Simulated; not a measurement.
## Si8O17: molecular dynamics (part 2 of 2)

The same run, continued: Si8O17 (defect cell, 25 atoms in the cell); DFT PBE, scalar-relativistic, plane waves, PAW, PAW set soft_1, spin-polarised; cutoff 420 eV, 1×1×2 k-mesh, Fermi–Dirac smearing of 0.05 eV, collinear spins. The structure derives from an entry of the Crystallography Open Database. It belongs to a series of runs on one base structure; here: dynamics from the start.

Log, continued
```
md step    47: t =    47.00 fs  T =   650.6 K  F+E_penalty+E_count = -14750.70157158 eV  E_kin = 2.018356 eV  conserved = -14748.84905970 eV  (11 SCF iters)
md step    48: t =    48.00 fs  T =   665.2 K  F+E_penalty+E_count = -14750.73743498 eV  E_kin = 2.063685 eV  conserved = -14748.84912618 eV  (12 SCF iters)
md step    49: t =    49.00 fs  T =   679.1 K  F+E_penalty+E_count = -14750.77065788 eV  E_kin = 2.106589 eV  conserved = -14748.84936136 eV  (12 SCF iters)
md step    50: t =    50.00 fs  T =   690.9 K  F+E_penalty+E_count = -14750.79758707 eV  E_kin = 2.143484 eV  conserved = -14748.84967486 eV  (12 SCF iters)
md step    51: t =    51.00 fs  T =   699.3 K  F+E_penalty+E_count = -14750.81324240 eV  E_kin = 2.169468 eV  conserved = -14748.84994499 eV  (11 SCF iters)
md step    52: t =    52.00 fs  T =   702.7 K  F+E_penalty+E_count = -14750.81311605 eV  E_kin = 2.180061 eV  conserved = -14748.85007803 eV  (12 SCF iters)
md step    53: t =    53.00 fs  T =   700.3 K  F+E_penalty+E_count = -14750.79462470 eV  E_kin = 2.172622 eV  conserved = -14748.85004166 eV  (12 SCF iters)
md step    54: t =    54.00 fs  T =   692.1 K  F+E_penalty+E_count = -14750.75768488 eV  E_kin = 2.146946 eV  conserved = -14748.84986361 eV  (13 SCF iters)
md step    55: t =    55.00 fs  T =   678.5 K  F+E_penalty+E_count = -14750.70440231 eV  E_kin = 2.104983 eV  conserved = -14748.84960381 eV  (13 SCF iters)
md step    56: t =    56.00 fs  T =   660.8 K  F+E_penalty+E_count = -14750.63825749 eV  E_kin = 2.050075 eV  conserved = -14748.84931983 eV  (14 SCF iters)
md step    57: t =    57.00 fs  T =   640.2 K  F+E_penalty+E_count = -14750.56328788 eV  E_kin = 1.986165 eV  conserved = -14748.84904073 eV  (15 SCF iters)
md step    58: t =    58.00 fs  T =   618.1 K  F+E_penalty+E_count = -14750.48363643 eV  E_kin = 1.917354 eV  conserved = -14748.84876500 eV  (16 SCF iters)
md step    59: t =    59.00 fs  T =   595.7 K  F+E_penalty+E_count = -14750.40355873 eV  E_kin = 1.847894 eV  conserved = -14748.84847293 eV  (19 SCF iters)
md step    60: t =    60.00 fs  T =   574.6 K  F+E_penalty+E_count = -14750.32770037 eV  E_kin = 1.782449 eV  conserved = -14748.84814643 eV  (19 SCF iters)
md step    61: t =    61.00 fs  T =   556.5 K  F+E_penalty+E_count = -14750.26132213 eV  E_kin = 1.726309 eV  conserved = -14748.84778615 eV  (19 SCF iters)
md step    62: t =    62.00 fs  T =   543.3 K  F+E_penalty+E_count = -14750.21022236 eV  E_kin = 1.685295 eV  conserved = -14748.84742876 eV  (20 SCF iters)
md step    63: t =    63.00 fs  T =   536.8 K  F+E_penalty+E_count = -14750.18022825 eV  E_kin = 1.665278 eV  conserved = -14748.84712482 eV  (20 SCF iters)
md step    64: t =    64.00 fs  T =   538.7 K  F+E_penalty+E_count = -14750.17632516 eV  E_kin = 1.671312 eV  conserved = -14748.84693597 eV  (18 SCF iters)
md step    65: t =    65.00 fs  T =   550.1 K  F+E_penalty+E_count = -14750.20146620 eV  E_kin = 1.706401 eV  conserved = -14748.84696470 eV  (17 SCF iters)
md step    66: t =    66.00 fs  T =   570.5 K  F+E_penalty+E_count = -14750.25496374 eV  E_kin = 1.769912 eV  conserved = -14748.84732187 eV  (17 SCF iters)
md step    67: t =    67.00 fs  T =   598.3 K  F+E_penalty+E_count = -14750.33088426 eV  E_kin = 1.856003 eV  conserved = -14748.84806126 eV  (16 SCF iters)
md step    68: t =    68.00 fs  T =   629.5 K  F+E_penalty+E_count = -14750.41735415 eV  E_kin = 1.952957 eV  conserved = -14748.84911919 eV  (15 SCF iters)
md step    69: t =    69.00 fs  T =   659.0 K  F+E_penalty+E_count = -14750.49763725 eV  E_kin = 2.044242 eV  conserved = -14748.85029631 eV  (14 SCF iters)
preconditioner: auto → Resta (q_TF=auto, 2.346 Å⁻¹)  ε∞=3.1  [insulator: Δε(μ)=0.974 eV  Ē_g=16.381 eV  σ=0.050 eV  W_gap=1.00  n_scr=72 (ndim 8)  ℏωp=23.6 eV  f_vac=0.186  D(μ)=0.00/eV (n_scr^D=0)  ε∞_Penn≈3.1]
spin=Collinear: Resta preconditioning applied to the charge; magnetization (m = ρ↑ − ρ↓) channel mixes plain (no charge-response kernel on spin).
[...]
SCF iter  14: F=-14750.553301 eV  HF=-14750.553301 eV  |F-HF|=6.09e-9  |Δ(HF+E_count)|=   9.91e-9  Δρ=3.43e-6 (↑6.89e-7 ↓3.43e-6)  dr2=1.61e-8  dr2_m=1.02e-8  M=2.000 μB ∫|m|=2.047 μB  ethr=7.46e-11  ⟨swp⟩=4.0  Hψ=1103  notcnv=0
SCF 71 converged in 14 iterations: F = -14750.553301 eV  dr2 = 1.61e-8
md step    70: t =    70.00 fs  T =   680.7 K  F+E_penalty+E_count = -14750.55330136 eV  E_kin = 2.111625 eV  conserved = -14748.85129007 eV  (14 SCF iters)
```

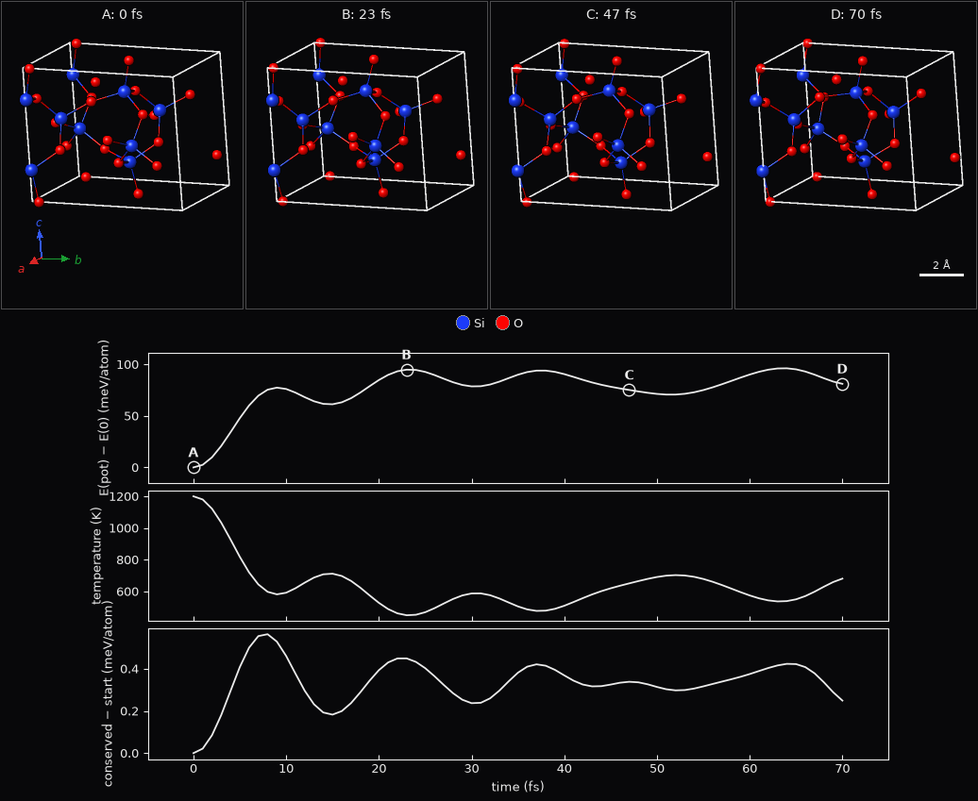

**Figure 1.** Frames of the molecular dynamics (ball-and-stick, simulation cell, seen slightly off an axis) above the curves, on which the letters mark them. The trajectory kept here has 71 frames over 70 fs. The temperature starts at 1200 K, ranges from 450 to 1200 K and averages 600 K over the second half. The potential energy ends 81.1 meV/atom above its first value. The conserved quantity stays within 0.56 meV/atom. With the common drift removed, the root-mean-square displacement is 0.26 Å, and O25 has moved furthest (0.61 Å).

```
SCF converged after 14 iterations
Magnetization: 2.0000 μB (68.0000 up, 66.0000 down)
Absolute magnetization: 2.0471 μB (∫|ρ↑−ρ↓|, with the PAW one-centre terms)
Spin contamination: 0.0039 ħ² per cell (⟨S²⟩ above its minimum at these occupations)
Per-site moments (μB) at R_I (Å): [(3.4761849918322354e-5, 0.629444847400887), (0.0007933276617561359, 0.6650527608640883), (-0.00015021918971112232, 0.6476012964879376), (-8.77797496189542e-5, 0.6487013690560072), (0.003928380621543364, 0.6476012964879376), (0.0011193459578484018, 0.6518985188105183), (0.00559322845995963, 0.6658962730060313), (0.011493206283958194, 0.6787484260700059), (0.0004436464015819525, 0.6699780822111057), (0.003111211980382003, 0.6632840494402679), (0.04233915914650595, 0.6746322446778303), (0.020568820157093704, 0.6606955106365453), (1.709917054268541e-5, 0.6518985188105183), (-4.7259271746195434e-5, 0.6595308296151877), (-1.2061755624447651e-5, 0.6382690362641957), (2.0430503840863534e-5, 0.6571912238372442), (0.0006307971260971347, 0.6382690362641957), (0.004090768132214877, 0.6639720725661312), (0.0006284176653782925, 0.629444847400887), (0.006770615035692273, 0.6716891655366786), (0.0016954804784669233, 0.6502540382399463), (0.006269942133381685, 0.6487013690560072), (0.00010456044163324603, 0.6595308296151877), (3.332895540843017e-5, 0.6571912238372442), (1.7332393258513785, 0.9944100988109882)]
Free energy (F): -14750.553301 eV
Harris-Foulkes:  -14750.553301 eV  (|F-HF|=6.09e-9)
Internal energy: -14750.553252 eV  (E = F + TS)
E sigma→0 (E₀):  -14750.553277 eV
Entropy (-TS):   -0.000049 eV (-0.002 meV/atom)
Fermi energy:    3.264221 eV
--- Per-component energies (eV) ---
  E_band       = -660.303135
  E_kinetic    = 3280.667450
  E_local      = -9427.389624  (includes V_loc(G=0)·N_el)
  E_nonlocal   = 1070.511728
  E_hartree    = 3569.378346
  E_xc         = -1679.991254
  E_vxc        = -1949.984099  (∫ρ·V_xc dr)
  E_paw        = -6877.457237  (= ΣΔE_a)
  E_vpaw       = -772.879707  (= ΣTr[D̂ρ^β])
  E_aug_tail   = 0.013869  (compensation charges beyond the density's cutoff)
  E_ewald      = -4686.286531
  E_smearing   = -0.000049  (= −TS)
  E_closure    = 0.000000  (closes the sum)
  Σ components = -14750.553301   (vs F -14750.553301, Δ=0.00e0)
--- Forces (eV/Å), atoms counted from 1 ---
  atom   1  Si    -2.30141356    -2.87758647    -2.13244072
  atom   2  Si    -0.73600766     1.82624589     2.20085388
  atom   3  Si     0.14433437    -1.03237911     2.70271528
  atom   4  Si    -1.28095334    -1.11077251    -1.19749138
  atom   5  O      2.02907303     1.33310757    -0.91329593
  atom   6  O      0.59806826    -0.02944538    -0.71438470
  atom   7  O     -0.07241105    -0.21231968    -0.29025408
  atom   8  O      1.78641079     0.02036542    -0.61298185
  atom   9  O      0.10123659    -0.09996436    -0.30104612
  atom  10  O      0.42575597    -0.44744606     0.38483309
  atom  11  O     -2.07532467     0.69952817    -0.45814055
  atom  12  O     -0.03371206     0.99015975    -0.94993030
  atom  13  Si    -0.16396916    -0.77945290     0.31606420
  atom  14  Si    -2.25370748    -0.74764424     0.49248809
  atom  15  Si    -1.24407701    -0.43613137     1.02404810
  atom  16  Si    -2.09581713     0.83477560     1.27639067
  atom  17  O      3.47252695     1.08733459    -1.37958175
  atom  18  O      0.26031984     0.37371583    -0.35720184
  atom  19  O      1.73216392     2.25093639     0.58597125
  atom  20  O      0.67542915    -2.61679040    -0.02605955
  atom  21  O     -1.01541511    -0.51466265    -1.15924958
  atom  22  O      1.60833267    -0.33315977     1.88694163
  atom  23  O      0.34350970     0.56048718     0.11710014
  atom  24  O      0.19848942     1.22219222    -0.72571475
  atom  25  O     -0.10284054     0.03892285     0.23036462
  max |Σ_I F_I| component: 1.66e-5 eV/Å
--- MD trajectory: 70 steps, t = 0.0 → 70.0 fs ---
  final state: T = 680.7 K   F+E_penalty+E_count = -14750.55330136 eV   E_kin = 2.111625 eV
  conserved energy: peak-to-peak 1.409e-2 eV (5.636e-4 eV/atom) over 70.0 fs
```

Trajectory as extended XYZ (Å, eV, eV/Å), 4 of the 71 frames kept, from step=0 to step=70
```
25
Lattice="-6.8513 0.0000 0.0000 0.0000 -7.3761 0.0000 -1.3854 0.0000 6.5639" Properties=species:S:1:pos:R:3:forces:R:3 step=0 time_fs=0.0 energy=-14752.58020 temperature=1200.0
Si   -3.6581   -3.7250    1.5289    0.0021  -0.0058   0.0003
Si   -4.5185   -3.7383    5.0075   -0.0054   0.0010  -0.0131
Si   -2.0367   -4.6501    3.7519   -0.0045  -0.0063  -0.0357
Si   -6.1397   -4.6431    2.7760   -0.0074  -0.0072   0.0170
O    -0.6738   -3.9205    3.2334    0.0196   0.0005  -0.0097
O     0.0002   -0.3306   -0.0192   -0.0098  -0.0170  -0.0110
O    -6.4592   -5.9962    1.9632   -0.0068   0.0005   0.0242
O    -1.7104   -6.0246    4.5179    0.0425  -0.0373   0.0286
O    -6.3684   -1.2053    2.4109   -0.0106   0.0069  -0.0029
O    -1.8187   -1.2253    4.1173   -0.0043   0.0089  -0.0086
O    -2.9076   -3.7345    4.7755    0.0047   0.0140   0.0177
O    -5.2698   -3.7092    1.7664   -0.0138   0.0170  -0.0047
Si   -7.0938   -0.0434    1.5274    0.0169   0.0183  -0.0010
Si   -1.0927   -0.0643    5.0023   -0.0214   0.0270  -0.0074
Si   -5.4674   -0.9476    3.7504    0.0276  -0.0096   0.0089
Si   -2.7146   -0.9431    2.7799   -0.0235   0.0165   0.0146
O    -4.0932   -0.2225    3.2644    0.0195  -0.0068  -0.0038
O    -3.3881   -4.0481   -0.0113    0.0057  -0.0249   0.0056
O    -3.0545   -2.2892    1.9536    0.0069  -0.0081   0.0097
O    -5.1008   -2.3001    4.5577   -0.0529  -0.0027  -0.0369
O    -2.9505   -4.8873    2.4153    0.0152  -0.0003   0.0144
O    -5.2519   -4.8917    4.1250    0.0106   0.0058  -0.0117
O    -6.3321   -7.4176    4.7841   -0.0008  -0.0005   0.0092
O    -1.8502   -7.3903    1.7659   -0.0138  -0.0018   0.0000
O    -7.4923   -3.3234    5.9558    0.0040   0.0119  -0.0039
25
Lattice="-6.8513 0.0000 0.0000 0.0000 -7.3761 0.0000 -1.3854 0.0000 6.5639" Properties=species:S:1:pos:R:3:forces:R:3 step=23 time_fs=23.0 energy=-14750.20914 temperature=449.6
Si   -3.7083   -3.7635    1.6376    2.4418   0.9026  -3.1577
Si   -4.5374   -3.6011    5.0476    0.4644  -0.7059  -0.6697
Si   -2.0455   -4.7086    3.7183   -1.1534   0.8767   2.2229
Si   -6.1746   -4.6189    2.7861    2.1329   1.1674   0.4094
O    -0.6329   -3.9540    3.4033   -1.2438   0.1877  -0.4618
O     0.2468   -0.2281   -0.0276   -1.4437  -0.0516   3.4692
O    -6.5204   -5.8907    1.9126   -0.3345  -1.4649  -0.3398
O    -1.7423   -6.1741    4.3314   -0.4809   0.4905   0.5611
O    -6.4688   -1.1668    2.4340   -0.2496   0.2636  -1.4274
O    -1.7305   -1.3899    4.1915   -1.1392   0.3966  -1.4598
O    -2.9367   -3.6107    4.6863    1.0226  -1.1825  -0.3473
O    -5.3000   -3.6238    1.7206   -0.7936  -0.2877   0.7553
Si   -7.1705    0.0147    1.5301    3.6200   0.2597  -2.0822
Si   -1.1066   -0.1596    4.9892    1.0694   1.8889  -1.1866
Si   -5.5359   -0.8337    3.6807    3.5137  -2.6625   1.0085
Si   -2.6458   -1.0873    2.7877    2.0112   3.0288   1.7699
O    -3.9878   -0.3138    3.1454   -3.2756  -0.3560   1.1485
O    -3.2525   -4.0300    0.0143   -0.9931   0.2195   2.4506
O    -2.7543   -2.4081    2.0330   -1.8687  -3.9320  -2.1477
O    -5.3236   -2.2530    4.6421    0.3384   1.7963  -1.0123
O    -3.0867   -4.9620    2.5045    0.6080  -0.1896  -1.0040
O    -5.1041   -4.7500    4.0251   -1.1912  -0.7129   0.0832
O    -6.3484   -7.3039    4.6634   -0.5033   1.1283   0.9123
O    -1.8505   -7.3653    1.7565   -2.4140  -1.1114   0.6018
O    -7.5720   -3.4871    6.0467   -0.1375   0.0505  -0.0964
25
Lattice="-6.8513 0.0000 0.0000 0.0000 -7.3761 0.0000 -1.3854 0.0000 6.5639" Properties=species:S:1:pos:R:3:forces:R:3 step=47 time_fs=47.0 energy=-14750.70157 temperature=650.6
Si   -3.6134   -3.8177    1.4965    0.5383   1.4858   1.5000
Si   -4.5399   -3.5514    5.0540    0.8858  -0.9660  -3.5308
Si   -2.1840   -4.7230    3.8082    1.1910  -0.0635  -1.7192
Si   -6.1360   -4.5150    2.7859   -0.6138  -0.2232   2.0996
O    -0.7322   -4.0016    3.4056    0.2807  -0.2717  -0.2503
O     0.2487   -0.2068   -0.0728   -0.9756   0.1403   4.1907
O    -6.5547   -5.8187    1.9551   -0.1304  -1.5062  -0.8590
O    -1.9368   -6.2158    4.3755   -0.2317   1.0911   0.5179
O    -6.4610   -1.1152    2.3877    0.4458  -0.1868   0.3524
O    -1.7505   -1.3405    4.2028    1.0490   1.2137   0.4290
O    -2.9364   -3.6321    4.7303   -0.3166   0.0936   0.2866
O    -5.2644   -3.5636    1.7746    1.1993  -0.2175  -0.2305
Si   -7.0886    0.0853    1.4880   -1.2329  -0.5228  -0.8095
Si   -1.0138   -0.0342    4.9658   -0.5121  -0.2391  -2.3574
Si   -5.4851   -0.9635    3.7123   -1.6934   2.1241   0.1371
Si   -2.5620   -1.0921    2.8155   -1.3505  -0.7124  -0.1241
O    -4.0816   -0.5185    3.1570    1.7234   0.2855  -0.2857
O    -3.2825   -3.9706   -0.0644   -0.8907  -1.1110   4.5828
O    -2.6967   -2.5227    2.0484   -1.4139  -0.9615  -0.6364
O    -5.3001   -2.2018    4.7083   -0.3722   0.5466   0.1200
O    -3.0584   -5.0576    2.4080    0.0914   0.7779   0.0045
O    -5.1620   -4.7403    4.1445   -1.2186   0.0197  -1.5812
O    -6.2999   -7.1106    4.5972    0.5570  -2.0479  -0.6894
O    -1.9365   -7.5005    1.6958    2.9948   1.2460  -1.0111
O    -7.6895   -3.6512    6.1191   -0.0041   0.0055  -0.1360
25
Lattice="-6.8513 0.0000 0.0000 0.0000 -7.3761 0.0000 -1.3854 0.0000 6.5639" Properties=species:S:1:pos:R:3:forces:R:3 step=70 time_fs=70.0 energy=-14750.55330 temperature=680.7
Si   -3.5484   -3.7566    1.5485   -2.3014  -2.8776  -2.1324
Si   -4.5539   -3.6744    4.9664   -0.7360   1.8262   2.2009
Si   -2.1840   -4.7139    3.6992    0.1443  -1.0324   2.7027
Si   -6.1970   -4.4914    2.8006   -1.2810  -1.1108  -1.1975
O    -0.8114   -4.0438    3.3363    2.0291   1.3331  -0.9133
O     0.1886   -0.1628   -0.0441    0.5981  -0.0294  -0.7144
O    -6.5207   -5.8513    1.9689   -0.0724  -0.2123  -0.2903
O    -2.1292   -6.0556    4.6502    1.7864   0.0204  -0.6130
O    -6.3789   -1.1262    2.3638    0.1012  -0.1000  -0.3010
O    -1.6482   -1.1142    4.1070    0.4258  -0.4474   0.3848
O    -2.9088   -3.6979    4.7561   -2.0753   0.6995  -0.4581
O    -5.1357   -3.6392    1.9561   -0.0337   0.9902  -0.9499
Si   -7.0390    0.0791    1.4716   -0.1640  -0.7795   0.3161
Si   -0.9943    0.1438    4.9494   -2.2537  -0.7476   0.4925
Si   -5.4727   -0.9361    3.6982   -1.2441  -0.4361   1.0240
Si   -2.5048   -1.1154    2.7462   -2.0958   0.8348   1.2764
O    -4.0412   -0.6137    3.2072    3.4725   1.0873  -1.3796
O    -3.4268   -4.0799   -0.0236    0.2603   0.3737  -0.3572
O    -2.7908   -2.5326    2.0548    1.7322   2.2509   0.5860
O    -5.2759   -2.1207    4.7980    0.6754  -2.6168  -0.0261
O    -2.9565   -5.0364    2.3634   -1.0154  -0.5147  -1.1592
O    -5.3920   -4.7638    4.1238    1.6083  -0.3332   1.8869
O    -6.2914   -7.1847    4.5774    0.3435   0.5605   0.1171
O    -1.7911   -7.5941    1.6400    0.1985   1.2222  -0.7257
O    -7.8103   -3.8091    6.1694   -0.1028   0.0389   0.2304
```

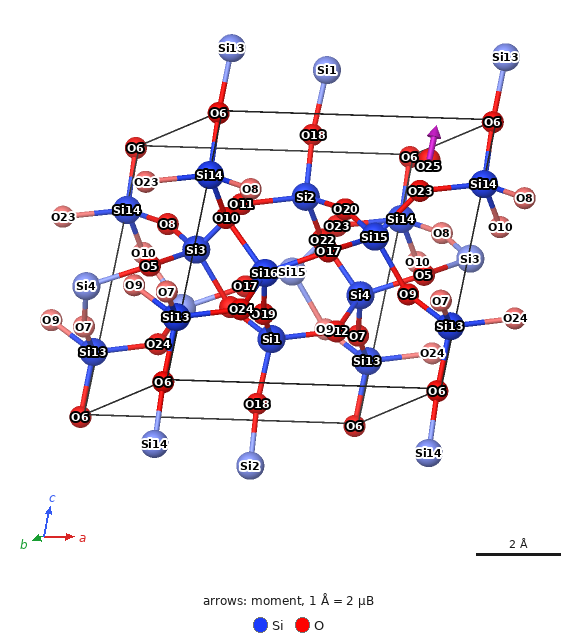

**Figure 2.** Magnetic moments of the sites as pink arrows (ball-and-stick view of the cell of the calculation, seen at an oblique angle; neighbours outside the cell are drawn fainter; atoms are numbered from 1 in the order of the input); small moments hardly show. The run is collinear, so the axis drawn is arbitrary. Site moments: O25 (1.73 μB). They are counted near the atoms and needn't add up to the moment of the cell.

Summary

```json
{"quantity": "outcome", "value": "finished"}
{"quantity": "mean temperature over the second half", "value": "600 K"}
{"quantity": "trajectory", "value": "70 steps, 70 fs"}
{"quantity": "ensemble", "value": "nvt_nose_hoover"}
{"quantity": "temperature in the input", "value": "1200.0 K"}
{"quantity": "time step", "value": "1 fs"}
{"quantity": "electrons treated", "value": "134"}
{"quantity": "potential energy (free energy of the electrons) (last step)", "value": "−14750.5533 eV"}
{"quantity": "Fermi energy (last step)", "value": "3.264 eV"}
{"quantity": "net moment of the cell (last step)", "value": "2.00 μB"}
{"quantity": "integrated absolute moment (last step)", "value": "2.05 μB"}
{"quantity": "largest force (length of the vector) (last step)", "value": "4.257 eV/Å"}
{"quantity": "wall time", "value": "25 min"}
{"quantity": "peak memory", "value": "0.61 GiB"}
```

Notes

The k-point mesh may be coarse for a cell of this size, so the results may not be converged. So short a trajectory is not equilibrated. The mean temperature stays far from the 1200 K of the thermostat over the second half: the run isn't equilibrated.

Hardware: one thread of Arm Neoverse N1. The host was shared with other jobs. The program was a development build.
